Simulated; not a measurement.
**Run report: WO₂, single-point calculation**

- system: WO₂ (P4₂/mnm, 6 atoms in the cell)
- method: DFT, r2SCAN, plane waves, PAW, no spin polarisation

The structure derives from a Materials Project entry. Figures and captions count atoms from 1; the log counts them from 0 in places.

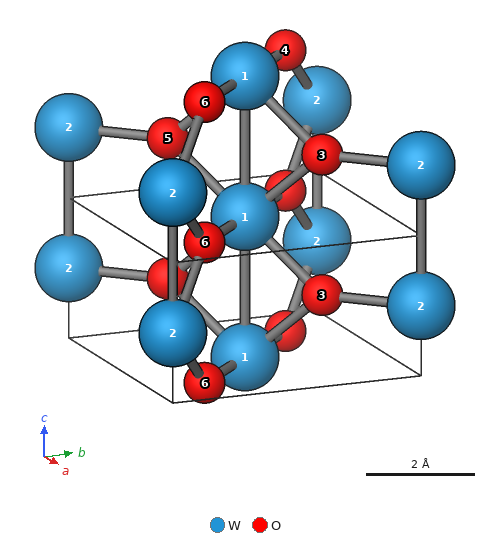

The input geometry (ball-and-stick view of the cell of the calculation, repeated 1 × 1 × 2, seen slightly off an axis; atoms are numbered from 1 in the order of the input). Near neighbours in the crystal (not all of them lie inside the picture): W has 6 O at 1.98 to 2.06 Å and 2 W at 2.70 Å; O has 3 W at 1.98 to 2.06 Å.

### The input
```yaml
crystal:
  lattice:
    - [4.996804211, 0.0, 0.0]
    - [0.0, 4.996804211, 0.0]
    - [0.0, 0.0, 2.6998014572]
  atoms:
    - { symbol: W, position: [0.5, 0.5, 0.0] }
    - { symbol: W, position: [0.0, 0.0, 0.5] }
    - { symbol: O, position: [0.7195147203, 0.7195147203, 0.5] }
    - { symbol: O, position: [0.2195147203, 0.7804852797, 0.0] }
    - { symbol: O, position: [0.2804852797, 0.2804852797, 0.5] }
    - { symbol: O, position: [0.7804852797, 0.2195147203, 0.0] }
kpoints:
  mp_grid: { grid: [8, 8, 14] }
hamiltonian:
  xc: r2scan
scf:
  occupations: { method: gaussian, width: 0.1 }
output:
  forces: true
  eigenvalues: true
  stress: true
accuracy: low
```

Hardware: 1 thread of Intel Xeon @ 2.50GHz (Skylake/Cascade Lake), 192 GiB of memory available, shared host.

Launched with:
```bash
dft run input.yaml --threads 1 --pin off --max-ram 2560MiB --backend cpu --events-out ev --progress --plain --runs-dir out
```

### The program's output
```
settings of this run that can trade accuracy for cost: accuracy: low. Do not mix this run's numbers with those of runs without the same settings; the input reference describes each key
Engine: dft, x86_64-unknown-linux-gnu
Pseudopotentials: kind: paw
Pseudopotential: W, paw, valence charge 14, recommended cutoff 500 eV (meta_gga), W.paw
Pseudopotential: O, paw, valence charge 6, recommended cutoff 500 eV (meta_gga), O.paw
Functional definition: r2SCAN
  parameter k0 = 0.174
  parameter k1 = 0.065
  parameter a1 = 4.9479
  exchange = r2scan_x(k0 = k0, k1 = k1, a1 = a1)
  correlation = r2scan_c
Crystal: 6 atoms, lattice volume = 67.409 Å³
Basis set: ecut = 500 eV, 1701 PW (Γ), exchange–correlation on 120×120×60 points (27 copies of the dense FFT grid, shifted against one another)
Bands: 32, of which v1, the nominal top of the filled ones, is band 26 counted from 1 (25 counted from 0)
Symmetry: 16 space group operations
Space group: P42/mnm (ITA 136), of the structure as read, at distance tolerance 4.1e-5 Å
k-points: 120 of 896
Non-local potential: W, projectors of the file, l = 0: 3, l = 1: 2, l = 2: 2, l = 3: 1
Non-local potential: O, projectors of the file, l = 0: 2, l = 1: 2, l = 2: 1
PAW form: soft (Blöchl's): semilocal exchange-correlation on the pseudo side does not see the compensation charge
PAW frozen core: W, regenerated for the run's functional (the file was generated under x = pbe(κ = 0.804, μ = 0.2195149727645171), c = pbe(β = 0.06672455060314922))
PAW frozen core: O, regenerated for the run's functional (the file was generated under x = pbe(κ = 0.804, μ = 0.2195149727645171), c = pbe(β = 0.06672455060314922))
PAW one-centre angular grid: W, 590 points (default); XC on 160 Gauss nodes
PAW one-centre angular grid: O, 302 points (default); XC on 160 Gauss nodes
Initial density: superposition of atomic densities (neutral atoms: chi_scale 0, normalization atom), corrected by the library's trained network
Initial wavefunctions: pseudopotential atomic-orbital guess
Functional: x = r2scan, c = r2scan; τ floored in thin density (d = 2e-4 eV/Å³)
SCF iter   1: F=—  HF=-23070.460574 eV  |F-HF|=—  |Δ(HF+E_count)|=         —  Δρ=1.05e-2  dr2=7.46e-2  dr2_τ=3.87e-1  ethr=1.77e-3  ⟨swp⟩=5.9  Hψ=16496  notcnv=0
preconditioner: auto → LDOS  [metal: Δε(μ)=0.004 eV  Ē_g=11.862 eV  σ=0.100 eV  W_gap=0.02  n_scr=14 (ndim 8)  ℏωp=27.1 eV  f_vac=0.050  D(μ)=1.31/eV (n_scr^D=8)  β→1.0]
SCF iter   2: F=—  HF=-23070.599571 eV  |F-HF|=—  |Δ(HF+E_count)|=   1.39e-1  Δρ=6.10e-3  dr2=1.62e-2  dr2_τ=5.96e-3  ethr=1.43e-4  ⟨swp⟩=2.0  Hψ=7516  notcnv=0  defer=182
SCF iter   3: F=—  HF=-23070.597275 eV  |F-HF|=—  |Δ(HF+E_count)|=   2.30e-3  Δρ=2.67e-3  dr2=4.26e-3  dr2_τ=4.51e-4  ethr=3.11e-5  ⟨swp⟩=2.0  Hψ=6083  notcnv=0  defer=182
SCF iter   4: F=—  HF=-23070.596442 eV  |F-HF|=—  |Δ(HF+E_count)|=   8.33e-4  Δρ=7.39e-4  dr2=3.39e-4  dr2_τ=1.06e-5  ethr=8.19e-6  ⟨swp⟩=2.1  Hψ=5196  notcnv=0  defer=182
SCF iter   5: F=—  HF=-23070.596383 eV  |F-HF|=—  |Δ(HF+E_count)|=   5.85e-5  Δρ=9.98e-5  dr2=5.14e-6  dr2_τ=2.85e-7  ethr=6.52e-7  ⟨swp⟩=2.0  Hψ=5553  notcnv=0  defer=182
SCF iter   6: F=—  HF=-23070.596385 eV  |F-HF|=—  |Δ(HF+E_count)|=   1.14e-6  Δρ=1.43e-5  dr2=8.42e-8  dr2_τ=5.51e-9  ethr=1.92e-10  ⟨swp⟩=9.2  Hψ=21568  notcnv=0
SCF iter   7: F=-23070.596385 eV  HF=-23070.596385 eV  |F-HF|=7.09e-10  |Δ(HF+E_count)|=   2.56e-8  Δρ=2.03e-6  dr2=2.03e-9  dr2_τ=2.60e-10  ethr=1.62e-10  ⟨swp⟩=3.0  Hψ=14312  notcnv=0
SCF 1 converged in 7 iterations: F = -23070.596385 eV  dr2 = 2.03e-9
  greatest PAW one-centre occupation: 0.999 electrons in one spin orbital (limit 2), on the W atom at site 0 (counted from 0), in its partial waves of l = 0
```

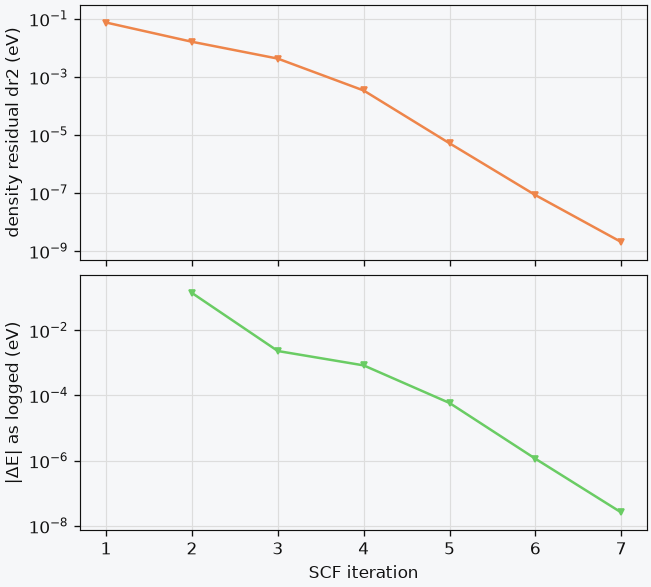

Convergence of the self-consistent field: density residual dr2 and size of the energy change against the SCF iteration. The residual falls at every step.

```
SCF converged after 7 iterations
Free energy (F): -23070.596385 eV
Harris-Foulkes:  -23070.596385 eV  (|F-HF|=7.09e-10)
Internal energy: -23070.589997 eV  (E = F + TS)
E sigma→0 (E₀):  -23070.593191 eV
Entropy (-TS):   -0.006387 eV (-1.065 meV/atom)
Fermi energy:    13.989410 eV
--- Per-component energies (eV) ---
  E_band       = -403.741724
  E_kinetic    = 1605.040360
  E_local      = -3157.619601  (includes V_loc(G=0)·N_el)
  E_nonlocal   = 190.832981
  E_hartree    = 1127.798959
  E_xc         = -788.536669
  E_vxc        = -936.908837  (∫ρ·V_xc dr)
  E_paw        = -17826.027681  (= ΣΔE_a)
  E_vpaw       = -413.790996  (= ΣTr[D̂ρ^β])
  E_aug_tail   = 0.003785  (compensation charges beyond the density's cutoff)
  E_vtau       = 53.103492  (kinetic-family band-sum trace: ∫τ·v_τ [+ j·A + Jᵃ·Aᵃ] dr)
  E_ewald      = -4220.778471
  E_core_change = -1.303661  (= ΣΔE_core)
  E_smearing   = -0.006387  (= −TS)
  E_closure    = 0.000000  (closes the sum)
  Σ components = -23070.596385   (vs F -23070.596385, Δ=0.00e0)
--- Forces (eV/Å), atoms counted from 1 ---
  atom   1  W      0.00000000     0.00000000     0.00000000
  atom   2  W      0.00000000    -0.00000000     0.00000000
  atom   3  O      0.03249194     0.03249194     0.00000000
  atom   4  O      0.03249194    -0.03249194     0.00000000
  atom   5  O     -0.03249194    -0.03249194     0.00000000
  atom   6  O     -0.03249194     0.03249194     0.00000000
  max |Σ_I F_I| component: 1.39e-17 eV/Å
--- Stress (GPa, compression-positive) ---
       -6.419627       0.000000       0.000000
        0.000000      -6.419627       0.000000
        0.000000       0.000000      -6.929889
  P = ⅓ Tr σ = -6.5897 GPa (-65.897 kbar)
--- Band table (eV; the first three rows and the last of 120) ---
  k-point 0: bands = ["-63.5648", "-63.5615", "-27.3360", "-27.3360", "-27.1829", "-27.1829", "-26.5658", "-26.5473", "-8.4998", "-7.5708", "-6.6663", "-6.6663", "3.9672", "4.4209", "5.3976", "7.9416", "7.9416", "8.1056", "8.1056", "9.8379", "9.9068", "9.9068", "10.5236", "10.7598", "10.8064", "10.9721", "13.5896", "15.3280", "15.3280", "17.4704", "17.6285", "18.0702"]
  k-point 1: bands = ["-63.5609", "-63.5577", "-27.3282", "-27.3282", "-27.1753", "-27.1753", "-26.6258", "-26.6082", "-8.4335", "-7.5248", "-6.6841", "-6.6841", "4.1094", "4.5276", "5.4718", "7.4415", "7.4415", "8.5264", "8.5264", "9.4219", "9.8366", "9.8366", "10.1244", "10.8017", "11.1198", "11.2939", "13.5777", "15.1838", "15.1838", "17.5672", "17.6097", "18.3399"]
  k-point 2: bands = ["-63.5500", "-63.5470", "-27.3068", "-27.3068", "-27.1534", "-27.1534", "-26.7916", "-26.7763", "-8.2460", "-7.3976", "-6.7354", "-6.7354", "4.5010", "4.8152", "5.6922", "6.8882", "6.8882", "8.6411", "8.8663", "8.8663", "9.3676", "9.5964", "9.5964", "10.7644", "11.8293", "11.9492", "13.5625", "14.8966", "14.8966", "17.3836", "17.9497", "19.0317"]
  k-point 119: bands = ["-63.4847", "-63.4847", "-27.6944", "-27.6944", "-27.1891", "-27.1891", "-27.0138", "-27.0138", "-7.1232", "-7.1232", "-6.8179", "-6.8179", "5.7082", "5.7082", "5.9021", "5.9021", "6.6562", "6.6562", "6.6752", "6.6752", "9.2196", "9.2196", "10.0071", "10.0071", "13.7566", "13.7566", "14.6424", "14.6424", "17.9802", "17.9802", "19.8056", "19.8056"]
settings of this run that can trade accuracy for cost: accuracy: low. Do not mix this run's numbers with those of runs without the same settings; the input reference describes each key
```

### Summary

```json
{"quantity": "outcome", "value": "converged"}
{"quantity": "space group (tolerance 0.01 Å)", "value": "P4₂/mnm (136)"}
{"quantity": "electrons treated", "value": "52"}
{"quantity": "free energy", "value": "−23070.5964 eV"}
{"quantity": "Fermi energy", "value": "13.989 eV"}
{"quantity": "gap on the k-point mesh", "value": "none (metallic)"}
{"quantity": "pressure", "value": "−6.59 GPa"}
{"quantity": "largest force (length of the vector)", "value": "0.046 eV/Å"}
{"quantity": "wall time", "value": "46 s"}
{"quantity": "peak memory", "value": "0.61 GiB"}
```

### Notes

Settings chosen away from the usual ones: accuracy set to low; hamiltonian.xc set to r2scan (from pbe); basis.ecutwfc removed. These settings are looser than, or depart from, a standard set-up, so the numbers are not reference values for this system. The input asks for low accuracy. Spin–orbit coupling is left out, which matters for W.
